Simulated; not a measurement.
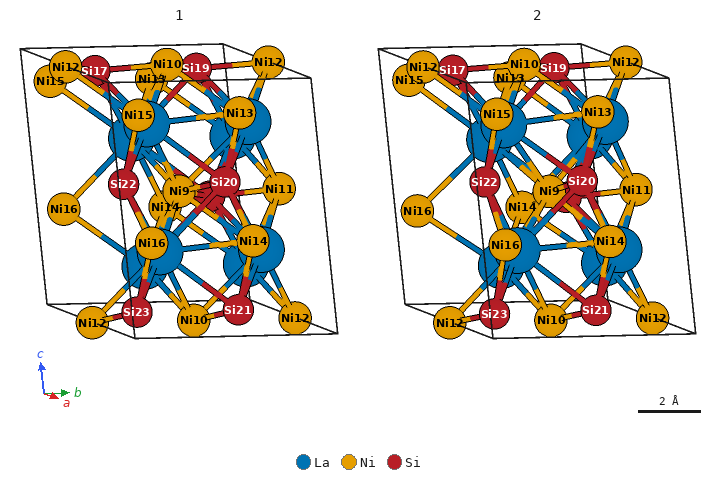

Two geometries of a defect cell of composition La$_{8}$Si$_{7}$Ni$_{8}$, drawn at one scale. One is the start of a relaxation, the other its converged end. Style: ball-and-stick. Shown: the cell of the calculation (origin shifted), slightly off an axis.

Method: DFT r2SCAN, scalar-relativistic, plane waves, PAW. (plane-wave cutoff 500 eV; k-point mesh 3 × 3 × 3; occupations gaussian; smearing width 0.05 eV; no spin polarisation; atoms relaxed in a fixed cell; force threshold 0.03 eV/Å; at most 40 steps)

**Which of the two is the end point?**

Structure 2 is the relaxed one. Atoms near the defect were shaken at random by about 0.03 Å in each direction, so part of the fall in energy undoes that. A Ni atom moves most: 0.40 Å along [1 2 0]. By element the largest moves are Ni 0.40 Å, Si 0.14 Å, La 0.09 Å. The lattice vectors keep their values. Among the contacts that change: La–Ni 3.275 → 2.952 Å, La–Ni 3.222 → 2.943 Å, La–Ni 3.200 → 2.974 Å, La–Ni 3.021 → 3.235 Å. The energy falls by 0.402 eV per cell of the calculation in 5 geometry steps. Largest force component: 0.63 eV/Å at the start, 0.011 eV/Å at the end.

Limits of the set-up: the periodic images lie only 7.6 Å apart, so the values are limited by the cell's size; an element that often carries a moment was run without spin polarisation.

Cost: the r2SCAN relaxation behind this (23 atoms in its input) took 6.6 min of wall time on 8 threads of Arm Neoverse V2, with a peak memory of 4.8 GiB. Launch command: `dft run input.yaml --threads 8 --pin off --max-ram 14336MiB --backend cpu --events-out ev --progress --plain --runs-dir out`. The host was shared, and the program was a development build.
